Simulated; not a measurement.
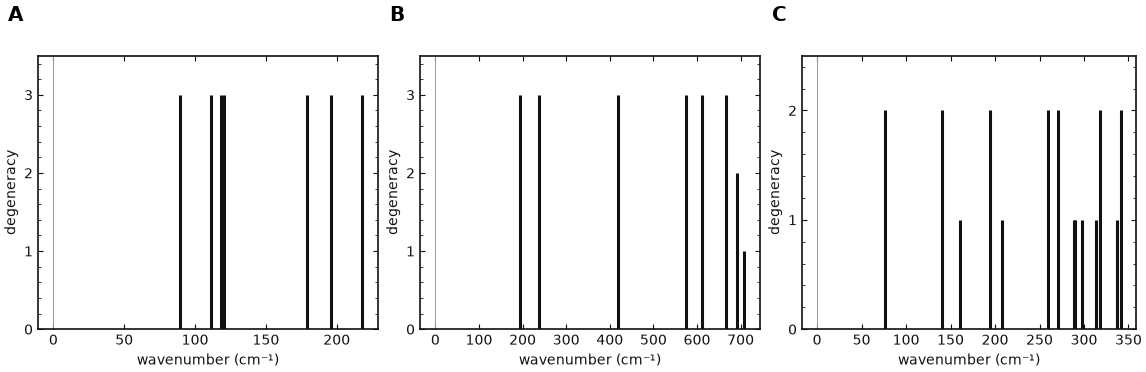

Each panel shows the zone-centre optical phonon frequencies (the three acoustic modes are left out) for one of these solids: AlGa₃N₄, P-43m (No. 215), 10.8 Å³/atom; Ta₃Sb, Pm-3n (No. 223), 17.6 Å³/atom; Ti₃Si, P6_3/mmc (No. 194), 14.4 Å³/atom.

Calculation: harmonic phonon frequencies at the zone centre with atoms at rest in the given cell, without the long-range term of polar modes, the three translations left out, imaginary frequencies are negative; plane waves with PAW datasets, Γ-centred k mesh. Level: LDA, no spin polarisation.

**Which panel belongs to which solid?**

A is Ta₃Sb (modes from 89.6 to 218.3 cm⁻¹); B is AlGa₃N₄ (modes from 194.1 to 708.6 cm⁻¹); C is Ti₃Si (modes from 76.3 to 341.5 cm⁻¹).

For AlGa₃N₄, limits of the calculation: response not fully shown to be converged on the k mesh.

For Ta₃Sb, limits of the calculation: metal sensitive to the k mesh.

For Ti₃Si, limits of the calculation: metal sensitive to the k mesh.

Run times: 3 timed runs behind this (LDA phonon) took 95 s to 4.8 min of wall time each, on 2 threads of various AMD EPYC and Intel Xeon processors. The hosts were shared with other jobs. The program was a development build.
